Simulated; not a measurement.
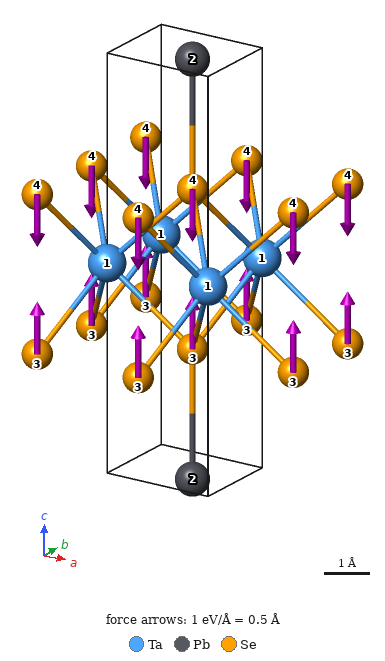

A changed version of a symmetric starting cell of TaPbSe2, with the computed forces as purple arrows. Besides, all lengths are scaled by +2.5 % (volume +7.8 %). A ball-and-stick model of the cell of the calculation, seen slightly off an axis.

Level of theory: DFT LDA, scalar-relativistic, plane waves, PAW. (plane-wave cutoff 420 eV; k-point mesh 15 × 15 × 6; occupations gaussian; smearing width 0.1 eV; no spin polarisation)

Where do the forces point?

The atoms keep their fractional coordinates. No relaxation follows. The starting cell wasn't computed here and needn't be at equilibrium, so pressure and forces aren't due to the change alone. Near-neighbour distances before and after: Pb–Se 2.899 → 2.972 Å, Se–Ta 2.665 → 2.732 Å. The space group stays P-6m2 (No. 187). The pressure is −11.7 GPa (not all of it need come from the change, since the unchanged cell can be under pressure at this level too). The principal stresses (compression positive) are −14.3 GPa along c and −10.4 GPa across it. The largest forces, 2.4 eV/Å, act on Se3 and Se4; on Se3 it points along +c.

The LDA single point behind this (4 atoms in its input) needed 57 s of wall time on one thread (processor not recorded). The command was `dft run input.yaml --threads 1 --pin off --max-ram 1331MiB --backend cpu --events-out ev --progress --plain --runs-dir out`. The program was a development build.
